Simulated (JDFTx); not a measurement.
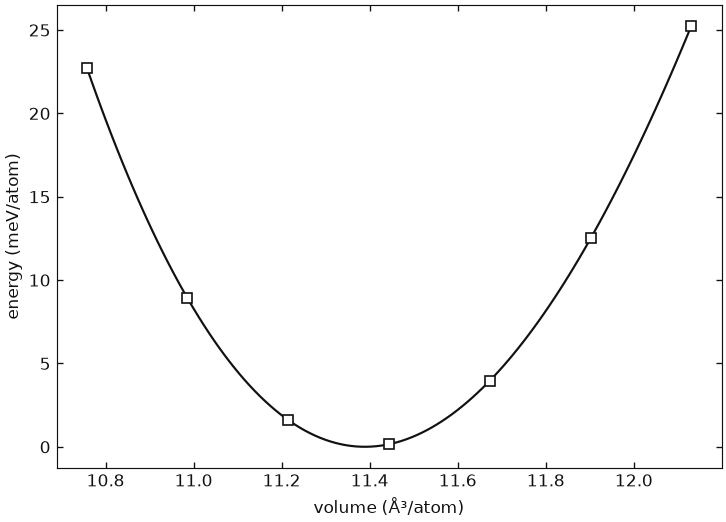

The picture above shows the energy against volume.

Method: plane-wave DFT, no spin polarisation; energies at scaled volumes of the given cell, shape and fractions fixed, counted from the fit's minimum, third-order Birch-Murnaghan fit (JDFTx 1.7.0 (patched build)). Level: PBEsol.

**For which of these solids was it computed?**
A. ZnS, P6_3mc (No. 186)
B. Pd, Im-3m (No. 229)
C. GaN, F-43m (No. 216)
D. CdS, F-43m (No. 216)

C, GaN: energy from 0.15 meV/atom to 25.26 meV/atom, V0 11.39 Å³/atom, B0 188 GPa. The others give: CdS, energy from 0.07 meV/atom to 17.26 meV/atom, V0 24.71 Å³/atom, B0 61.4 GPa; ZnS, energy from 0.02 meV/atom to 25.60 meV/atom, V0 19.26 Å³/atom, B0 78.3 GPa; Pd, energy from 0 meV/atom to 111 meV/atom, V0 14.65 Å³/atom, B0 202 GPa.

For Pd, limits of the calculation: the fit and the printed pressures may not fully agree, or the minimum may lie near the end of the range.

For ZnS, limits of the calculation: the atomic fractions, and in a volume scan the shape, are frozen while scaling, which makes layered, chain and framework solids too stiff.
